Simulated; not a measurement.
## Geometry relaxation, with input and output: ZrO2 (part 1 of 2)

- system: ZrO2 (12 atoms in the cell)
- method: DFT, r2SCAN, plane-wave PAW, default files, scalar-relativistic, no spin polarisation

The structure derives from a Materials Project entry. It belongs to a series of runs on one base structure; here: functional r2SCAN, ions relaxed at fixed cell.

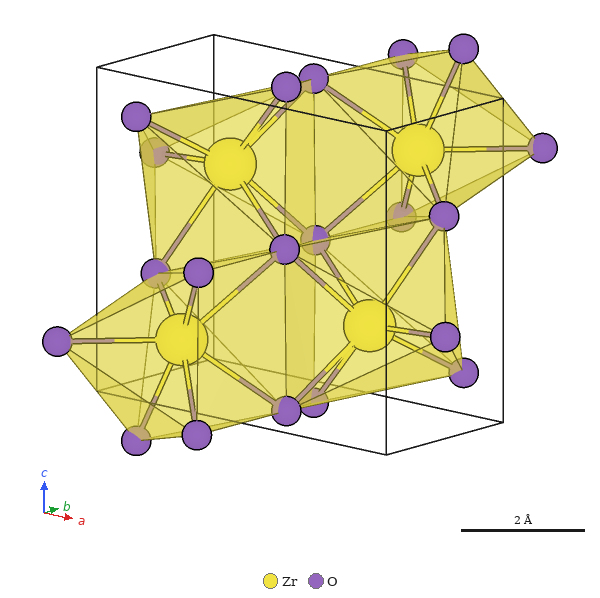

**Figure 1.** The input geometry (polyhedral view of the cell of the calculation, seen slightly off an axis; polyhedra are completed across the faces of the cell).

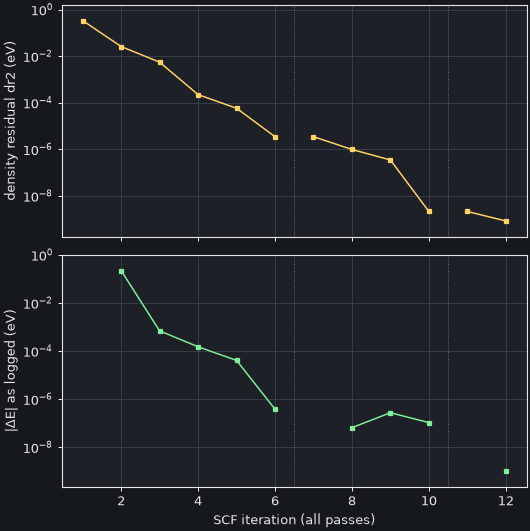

**Figure 2.** Convergence of the self-consistent field: density residual dr2 and size of the energy change against the SCF iteration. Dotted lines part the SCF passes that the log prints in full.

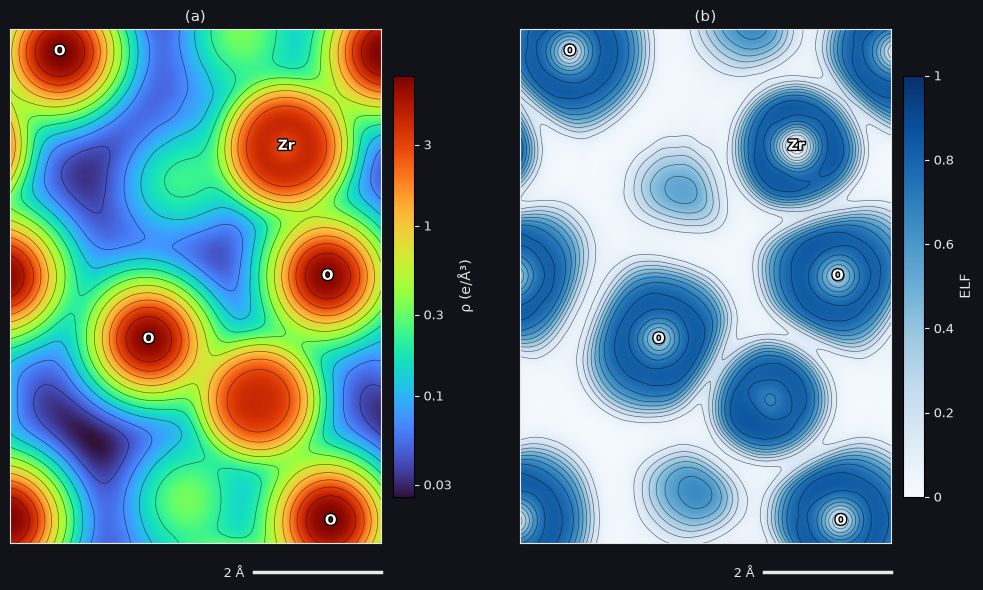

**Figure 3.** (a) valence pseudo-density; (b) ELF on the (011) plane of the conventional cell. Zr–O (2.16 Å): the density is about 0.58 e/Å³ at the midpoint; the ELF peaks at about 0.85 in the valence shell of O, 0.6 Å from its nucleus, and drops to about 0.20 between the two atoms. Away from the nuclei the density in this plane falls to 0.03 e/Å³ at its lowest. The strong features right at Zr lie inside the PAW spheres (semicore, d or f shells) and say nothing about bonding. In a PAW calculation such maps are meaningful between the atoms, not at the nuclei.

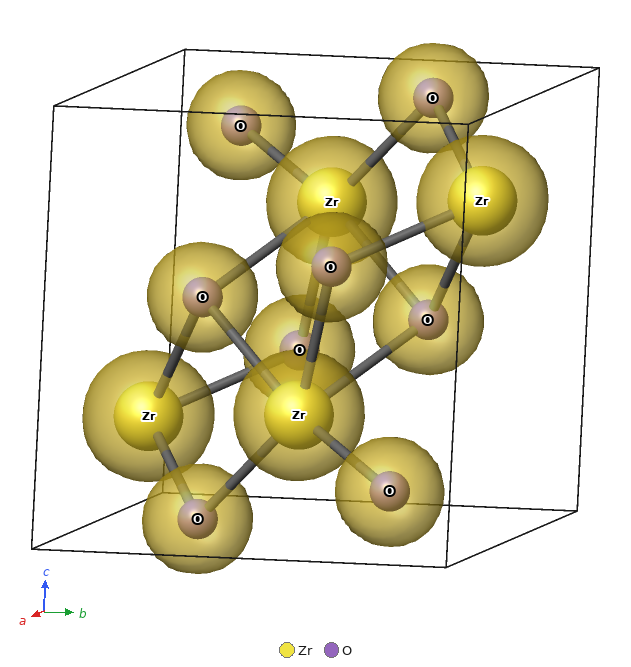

**Figure 4.** Isosurface of the valence electron density at 1.5 e/Å³ (yellow), seen slightly off an axis. Sticks mark near contacts. The outline is the cell set on symmetry axes. At this value the density breaks into separate islands; it holds about 60 % of the electrons treated as valence (semicore included). It is pinched off along the Zr–O (2.06 Å), Zr–O (2.16 Å) and Zr–O (2.26 Å) contacts. On the grid the lowest density along these lines, outside the cores, is 0.73 e/Å³ (Zr–O, 2.06 Å), 0.57 e/Å³ (Zr–O, 2.16 Å) and 0.45 e/Å³ (Zr–O, 2.26 Å).

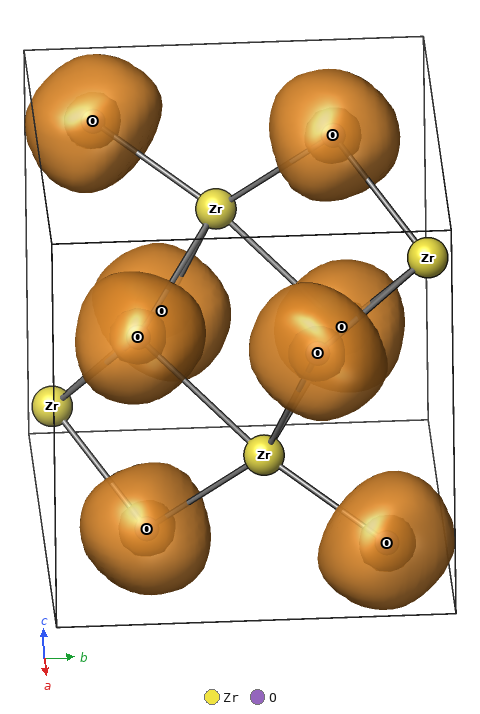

**Figure 5.** Isosurface of the electron localisation function at 0.7 (orange), seen at an oblique angle. Core shells and regions of very low density are left out. Sticks mark near contacts. The outline is the cell set on symmetry axes. Values along the shortest contacts: Zr–O (2.06 Å): the ELF peaks at about 0.80 in the valence shell of O, 0.6 Å from its nucleus, and drops to about 0.25 between the two atoms. Zr–O (2.16 Å): the ELF peaks at about 0.85 in the valence shell of O, 0.6 Å from its nucleus, and drops to about 0.20 between the two atoms.

The input and output of the run follow.

**Input**
```yaml
crystal:
  lattice:
    - [5.1539878368, 0.0, 0.0]
    - [0.0, 5.22810872, 0.0]
    - [-0.8738660202, 0.0, 5.2575678148]
  atoms:
    - { symbol: Zr, position: [0.72369083, 0.95785343, 0.79040241] }
    - { symbol: Zr, position: [0.72369083, 0.54214657, 0.29040241] }
    - { symbol: Zr, position: [0.27630917, 0.45785343, 0.70959759] }
    - { symbol: Zr, position: [0.27630917, 0.04214657, 0.20959759] }
    - { symbol: O, position: [0.0692086, 0.16628806, 0.84382813] }
    - { symbol: O, position: [0.0692086, 0.33371194, 0.34382813] }
    - { symbol: O, position: [0.55069697, 0.25742044, 0.02139567] }
    - { symbol: O, position: [0.44930303, 0.75742044, 0.47860433] }
    - { symbol: O, position: [0.55069697, 0.24257956, 0.52139567] }
    - { symbol: O, position: [0.44930303, 0.74257956, 0.97860433] }
    - { symbol: O, position: [0.9307914, 0.66628806, 0.65617187] }
    - { symbol: O, position: [0.9307914, 0.83371194, 0.15617187] }
kpoints:
  mp_grid: { grid: [5, 5, 5] }
scf:
  occupations: { method: fermi_dirac, width: 0.01 }
hamiltonian:
  xc: r2scan
  pseudopotentials: { kind: paw }
output:
  forces: true
  stress: true
  populations: true
  efg:
    quadrupole_moments_barn: { Zr: -0.176, O: -0.02558 }
    contact_densities: true
  write_density: true
  write_potential: true
  elf: true
  volumetric_format: npy
relax:
  f_tol: 0.02
  max_steps: 60
```

Launched with:
```bash
dft run input.yaml --threads 1 --pin off --max-ram 3072MiB --backend cpu --events-out ev --progress --plain --runs-dir out
```

**The program's output**
```
Warning: output.stress: scf.convergence.dr2_threshold = 1e-7 eV (the SCF's general default) is looser than the 1.2e-9 eV advised for a printed stress (1e-10 eV for each atom of the cell: 12). What an SCF threshold leaves in a stress goes as its square root, and in the free energy as the threshold itself, and one threshold admits the most on a small cell: of the crystals measured, under no hybrid functional and no lock of the moments, on runs that ended without the residual-converged pass, on stresses that held no estimate of that error, the worst erred by over 100 MPa in a component at 1e-7 eV an atom and by under 5 at 1e-10. Every solve of this run answers to scf.convergence.dr2_threshold, and the tensor of one is reported: a single SCF on the reported geometry and on this run's grids (its basis.xc_grid and basis.ecutrho_ratio typed), with scf.convergence.dr2_threshold at 1.2e-9 eV or tighter, prints it and tightens no other solve. Else set scf.convergence.dr2_threshold to 1.2e-9 eV or tighter. The threshold is an SCF's pass mark: one that does not reach it within its budget of iterations ends unconverged, or closes short of it on a stop that the run arms, and scf.convergence.dr2_threshold's page says what that costs each kind of run
Zr: output.efg is read without spin–orbit coupling, which moves field gradients at and beside such atoms by some per cent and up to a factor of two; PAW files take it under magnetization.noncollinear and magnetization.spin_orbit
Engine: dft, aarch64-unknown-linux-gnu
Pseudopotentials: kind: paw
Pseudopotential: Zr, paw, valence charge 12, recommended cutoff 500 eV (meta_gga), Zr.paw
Pseudopotential: O, paw, valence charge 6, recommended cutoff 500 eV (meta_gga), O.paw
Functional definition: r2SCAN
  parameter k0 = 0.174
  parameter k1 = 0.065
  parameter a1 = 4.9479
  exchange = r2scan_x(k0 = k0, k1 = k1, a1 = a1)
  correlation = r2scan_c
Crystal: 12 atoms, lattice volume = 141.668 Å³
Basis set: ecut = 500 eV, 3631 PW (Γ), exchange–correlation on 160×160×160 points (64 copies of the dense FFT grid, shifted against one another)
Bands: 60, of which v1, the nominal top of the filled ones, is band 48 counted from 1 (47 counted from 0)
Symmetry: 4 space group operations
Space group: P21/c (ITA 14), of the structure as read, at distance tolerance 5.2e-5 Å
k-points: 39 of 125
Non-local potential: Zr, projectors of the file, l = 0: 3, l = 1: 2, l = 2: 2, l = 3: 2
Non-local potential: O, projectors of the file, l = 0: 2, l = 1: 2, l = 2: 1
PAW form: soft (Blöchl's): semilocal exchange-correlation on the pseudo side does not see the compensation charge
PAW frozen core: Zr, regenerated for the run's functional (the file was generated under x = pbe(κ = 0.804, μ = 0.2195149727645171), c = pbe(β = 0.06672455060314922))
PAW frozen core: O, regenerated for the run's functional (the file was generated under x = pbe(κ = 0.804, μ = 0.2195149727645171), c = pbe(β = 0.06672455060314922))
PAW one-centre angular grid: Zr, 590 points (default); XC on 160 Gauss nodes
PAW one-centre angular grid: O, 302 points (default); XC on 160 Gauss nodes
Initial density: superposition of atomic densities (neutral atoms: chi_scale 0, normalization atom), corrected by the library's trained network
Initial wavefunctions: pseudopotential atomic-orbital guess
Functional: x = r2scan, c = r2scan; τ floored in thin density (d = 2e-4 eV/Å³)
SCF iter   1: F=—  HF=-21352.689097 eV  |F-HF|=—  |Δ(HF+E_count)|=         —  Δρ=1.40e-2  dr2=3.36e-1  dr2_τ=7.27e-1  ethr=1.77e-3  ⟨swp⟩=5.8  Hψ=8116  notcnv=0  defer=35
preconditioner: auto → Resta (q_TF=auto, 2.557 Å⁻¹)  ε∞=3.7  [insulator: Δε(μ)=4.482 eV  Ē_g=17.788 eV  σ=0.010 eV  W_gap=1.00  n_scr=34 (ndim 8)  ℏωp=29.3 eV  f_vac=0.028  D(μ)=0.00/eV (n_scr^D=0)  ε∞_Penn≈3.7]
SCF iter   2: F=—  HF=-21352.911685 eV  |F-HF|=—  |Δ(HF+E_count)|=   2.23e-1  Δρ=6.52e-3  dr2=2.59e-2  dr2_τ=1.29e-2  ethr=3.50e-4  ⟨swp⟩=2.1  Hψ=4151  notcnv=0  defer=241
SCF iter   3: F=—  HF=-21352.910993 eV  |F-HF|=—  |Δ(HF+E_count)|=   6.92e-4  Δρ=2.72e-3  dr2=5.52e-3  dr2_τ=7.47e-4  ethr=2.70e-5  ⟨swp⟩=2.7  Hψ=4175  notcnv=0  defer=241
SCF iter   4: F=—  HF=-21352.911144 eV  |F-HF|=—  |Δ(HF+E_count)|=   1.51e-4  Δρ=5.09e-4  dr2=2.23e-4  dr2_τ=4.68e-5  ethr=5.75e-6  ⟨swp⟩=2.5  Hψ=4062  notcnv=0  defer=241
SCF iter   5: F=—  HF=-21352.911185 eV  |F-HF|=—  |Δ(HF+E_count)|=   4.09e-5  Δρ=2.20e-4  dr2=5.80e-5  dr2_τ=1.04e-5  ethr=2.33e-7  ⟨swp⟩=2.0  Hψ=3489  notcnv=0  defer=241
SCF iter   6: F=-21352.911184 eV  HF=-21352.911185 eV  |F-HF|=6.63e-7  |Δ(HF+E_count)|=   3.84e-7  Δρ=5.24e-5  dr2=3.49e-6  dr2_τ=3.18e-7  ethr=1.04e-8  ⟨swp⟩=8.8  Hψ=18322  notcnv=0
SCF 1 converged in 6 iterations: F = -21352.911184 eV  dr2 = 3.49e-6
  greatest PAW one-centre occupation: 0.990 electrons in one spin orbital (limit 2), on the Zr atom at site 3 (counted from 0), in its partial waves of l = 1
relax step   1: F+E_penalty+E_count = -21352.91118424 eV  Δ(F+E_penalty+E_count) = +0.000e0 eV  max|allowed force component| = 1.880e-2 eV/Å  Δτ_max = 0.0000 Å  (6 SCF iters, dr2 threshold 1.00e-5 eV, accepted)
Initial density: handed on by an earlier stage of this run
Initial wavefunctions: those handed on with the density
iter 1 solved again at ethr=3.64e-9 eV; its pass at ethr=3.10e-3 eV (dr2=3.49e-6 eV) is discarded
SCF iter   1: F=—  HF=-21352.911185 eV  |F-HF|=—  |Δ(HF+E_count)|=         —  Δρ=5.24e-5  dr2=3.49e-6  dr2_τ=3.18e-7  ethr=3.64e-9  ⟨swp⟩=1.0  Hψ=5694  notcnv=0  defer=241
preconditioner: auto → Resta (q_TF=auto, 2.557 Å⁻¹)  ε∞=3.8  [insulator: Δε(μ)=4.164 eV  Ē_g=17.619 eV  σ=0.010 eV  W_gap=1.00  n_scr=34 (ndim 8)  ℏωp=29.3 eV  f_vac=0.028  D(μ)=0.00/eV (n_scr^D=0)  ε∞_Penn≈3.8]
SCF iter   2: F=—  HF=-21352.911185 eV  |F-HF|=—  |Δ(HF+E_count)|=   6.52e-8  Δρ=2.34e-5  dr2=9.86e-7  dr2_τ=1.13e-7  ethr=3.64e-9  ⟨swp⟩=2.0  Hψ=3275  notcnv=0  defer=241
SCF iter   3: F=—  HF=-21352.911185 eV  |F-HF|=—  |Δ(HF+E_count)|=   2.72e-7  Δρ=1.35e-5  dr2=3.49e-7  dr2_τ=2.21e-8  ethr=1.03e-9  ⟨swp⟩=2.0  Hψ=3335  notcnv=0  defer=241
SCF iter   4: F=-21352.911185 eV  HF=-21352.911185 eV  |F-HF|=1.31e-9  |Δ(HF+E_count)|=   1.06e-7  Δρ=1.52e-6  dr2=2.15e-9  dr2_τ=5.21e-10  ethr=1.04e-10  ⟨swp⟩=7.0  Hψ=14840  notcnv=0
SCF 2 converged in 4 iterations: F = -21352.911185 eV  dr2 = 2.15e-9
  greatest PAW one-centre occupation: 0.990 electrons in one spin orbital (limit 2), on the Zr atom at site 2 (counted from 0), in its partial waves of l = 1
relax step   2: F+E_penalty+E_count = -21352.91118534 eV  Δ(F+E_penalty+E_count) = -1.108e-6 eV  max|allowed force component| = 1.860e-2 eV/Å  Δτ_max = 0.0000 Å  (4 SCF iters, accepted)
NSCF: frozen V_eff on 39 k-points
the band table was solved once a step of the walk had ended and its energy, with any forces and stress, was formed, with the checks that follow a solve (10746 applications of the Hamiltonian). They found nothing against the state; the energy, forces and stress were not computed again (output.eigenvalues in the input reference)
iter 1 solved again at ethr=2.24e-12 eV; its pass at ethr=3.10e-3 eV (dr2=2.15e-9 eV) is discarded
SCF iter   1: F=—  HF=-21352.911185 eV  |F-HF|=—  |Δ(HF+E_count)|=         —  Δρ=1.52e-6  dr2=2.15e-9  dr2_τ=5.21e-10  ethr=2.24e-12  ⟨swp⟩=1.0  Hψ=6494  notcnv=0
preconditioner: auto → Resta (q_TF=auto, 2.557 Å⁻¹)  ε∞=3.8  [insulator: Δε(μ)=4.163 eV  Ē_g=17.618 eV  σ=0.010 eV  W_gap=1.00  n_scr=34 (ndim 8)  ℏωp=29.3 eV  f_vac=0.028  D(μ)=0.00/eV (n_scr^D=0)  ε∞_Penn≈3.8]
SCF iter   2: F=-21352.911185 eV  HF=-21352.911185 eV  |F-HF|=5.89e-10  |Δ(HF+E_count)|=   1.03e-9  Δρ=8.75e-7  dr2=8.40e-10  dr2_τ=1.10e-10  ethr=2.24e-12  ⟨swp⟩=7.0  Hψ=11820  notcnv=0
SCF 3 converged in 2 iterations: F = -21352.911185 eV  dr2 = 8.40e-10
NSCF: frozen V_eff on 39 k-points
the band table was solved once a step of the walk had ended and its energy, with any forces and stress, was formed, with the checks that follow a solve (8618 applications of the Hamiltonian). They found nothing against the state; the energy, forces and stress were not computed again (output.eigenvalues in the input reference)
SCF converged after 2 iterations
Free energy (F): -21352.911185 eV
Harris-Foulkes:  -21352.911185 eV  (|F-HF|=5.89e-10)
Internal energy: -21352.911185 eV  (E = F + TS)
E sigma→0 (E₀):  -21352.911185 eV
Fermi energy:    12.155371 eV
```

The run behind this (12 atoms in its input) needed 2.1 min on one thread of Arm Neoverse V2, with a peak memory of 0.97 GiB. The host was shared, and the program was a development build.
